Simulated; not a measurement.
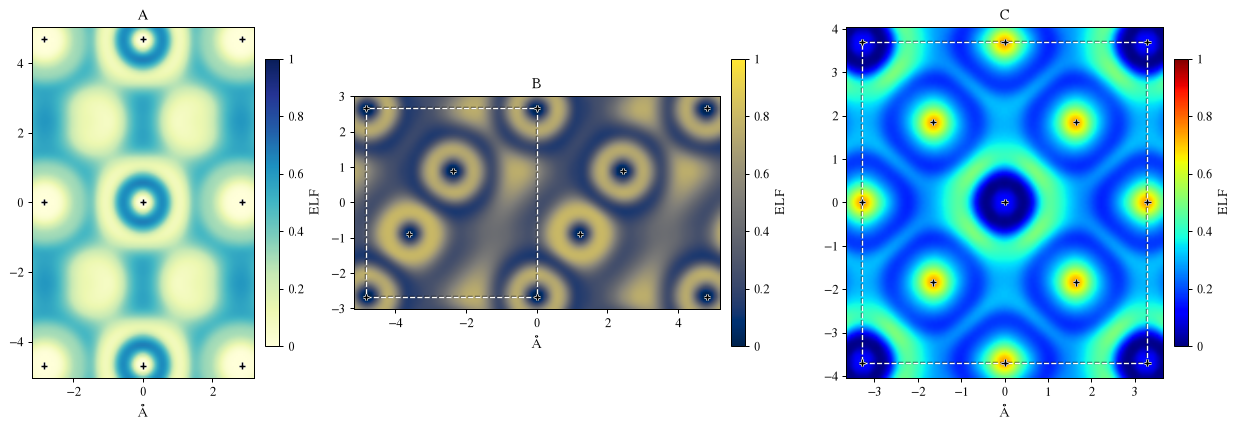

The ELF of 3 systems, each on a plane through atoms (crosses mark nuclei in the plane).

These are results of DFT PBEsol, scalar-relativistic, plane waves, PAW, not measurements.

System 1: Ta2N, the (110) plane of the conventional cell. Space group P-3m1; a structure from a database of computed crystals, not necessarily the ambient phase; computed without spin polarisation.

```yaml
crystal:
  lattice:
    - [3.07862, 0.00000, 0.00000]
    - [-1.53931, 2.66616, 0.00000]
    - [0.00000, 0.00000, 4.82326]
  atoms:
    - { symbol: Ta, position: [0.66667, 0.33333, 0.74626] }
    - { symbol: Ta, position: [0.33333, 0.66667, 0.25374] }
    - { symbol: N, position: [0.00000, 0.00000, 0.00000] }
```

System 2: Ti3Sn, the (010) plane of the conventional cell. Space group Cmcm; a structure from a database of computed crystals, not necessarily the ambient phase; computed without spin polarisation.

```
CELL_PARAMETERS angstrom
5.69173 0.00000 0.00000
0.00000 10.38644 0.00000
0.00000 0.00000 4.69134
ATOMIC_POSITIONS crystal
Ti 0.00000 0.82256 0.25000
Ti 0.50000 0.32256 0.25000
Ti 0.00000 0.17744 0.75000
Ti 0.50000 0.67744 0.75000
Ti 0.24124 0.07338 0.25000
Ti 0.74124 0.57338 0.25000
Ti 0.24124 0.92662 0.75000
Ti 0.74124 0.42662 0.75000
Ti 0.25876 0.42662 0.75000
Ti 0.75876 0.92662 0.75000
Ti 0.25876 0.57338 0.25000
Ti 0.75876 0.07338 0.25000
Sn 0.00000 0.33259 0.25000
Sn 0.50000 0.83259 0.25000
Sn 0.00000 0.66741 0.75000
Sn 0.50000 0.16741 0.75000
```

System 3: Al3Ni5, the (001) plane of the conventional cell. Space group Cmmm; a structure from a database of computed crystals, not necessarily the ambient phase; computed without spin polarisation.

Question: Match each panel to its system.

Answer: Panel A is system 2, Ti3Sn: the plane holds Ti and Sn. Ti–Sn (2.85 Å): the ELF is about 0.35 at the midpoint. Panel B is system 1, Ta2N: the plane holds Ta and N. Ta–N (2.16 Å): the ELF peaks at about 0.80 in the valence shell of N, 0.6 Å from its nucleus, and drops to about 0.20 between the two atoms: no localised pair shows between them. Panel C is system 3, Al3Ni5: the plane holds Al and Ni. Ni–Ni (2.47 Å): the ELF is about 0.25 at the midpoint (no localised pair shows between them).

Time and hardware: 3 timed runs behind this (PBEsol cell relaxation; inputs of 3 to 8 atoms) took 3.2 to 4.6 min of wall time each, on 1 to 2 threads of Intel Xeon Platinum 8259CL (Skylake/Cascade Lake) or Intel Xeon at 2.5 GHz (Skylake/Cascade Lake). Launch command of the longest: `dft run input.yaml --threads 2 --pin off --max-ram 5120MiB --backend cpu --events-out ev --progress --plain --runs-dir out`. The hosts were shared, so the times are rough. The program was a development build.
